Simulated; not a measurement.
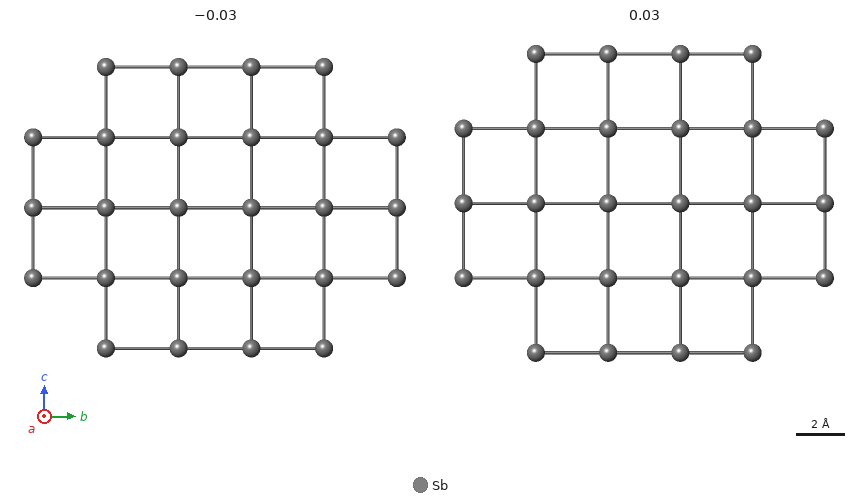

Crystalline Sb (set up in Pm-3m), under uniaxial strain along c (a, b relaxed, atoms fixed by symmetry), with energies (extrapolated to zero smearing) counted from the relaxed crystal, which is the row at zero. The picture shows the first and the last member. The picture is a ball-and-stick view of the cell of the calculation, repeated 1 × 3 × 2 with one cell outlined, seen along the a axis.

Computed with an electronic-structure code: DFT PBEsol, scalar-relativistic, plane waves, PAW. (plane-wave cutoff 420 eV; k-point mesh 18 × 18 × 18; occupations gaussian; smearing width 0.1 eV; no spin polarisation; force threshold 0.008 eV/Å)

| strain | energy (meV/atom) | a (Å) | c (Å) |
| --- | --- | --- | --- |
| −0.03 | 13.86 | 3.070 | 2.970 |
| −0.02 | 6.03 | 3.067 | 3.001 |
| −0.01 | ? | ? | ? |
| 0.0 | 0.00 | 3.062 | 3.062 |
| 0.01 | 1.03 | 3.057 | 3.092 |
| 0.02 | 4.39 | 3.053 | 3.123 |
| 0.03 | 9.97 | 3.049 | 3.154 |

Question: Fill in the missing row.

Answer: A parabola through three neighbouring rows (−0.03, −0.02, 0.0) gives, with Lagrange weights, (−0.3333)(13.86) + (1.0000)(6.03) + (0.3333)(0.00) = 1.41 meV/atom. The calculation gives 1.38 meV/atom (a = 3.065 Å, c = 3.031 Å). The estimate is 0.03 meV/atom too high. From the first member to the last: Sb–Sb 2.970 → 3.154 Å, Sb–Sb 3.070 → 3.049 Å.

The whole series:

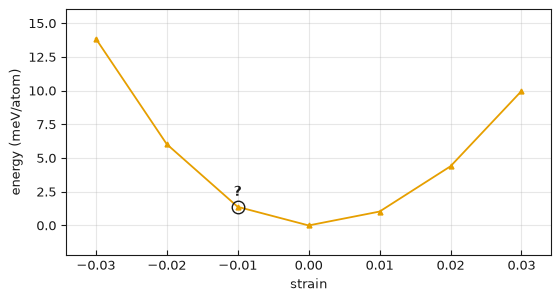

Whether another phase lies lower wasn't checked.

Wall times, where recorded: PBEsol single point, 3.8 s; PBEsol cell relaxation (6 runs), 38 to 42 s each. They ran on one thread of Arm Neoverse V2. Launch command: `dft run input.yaml --threads 1 --pin off --max-ram 2560MiB --backend cpu --events-out ev --progress --plain --runs-dir out`. This isn't a like-for-like benchmark. The hosts were shared with other jobs. The program was a development build.
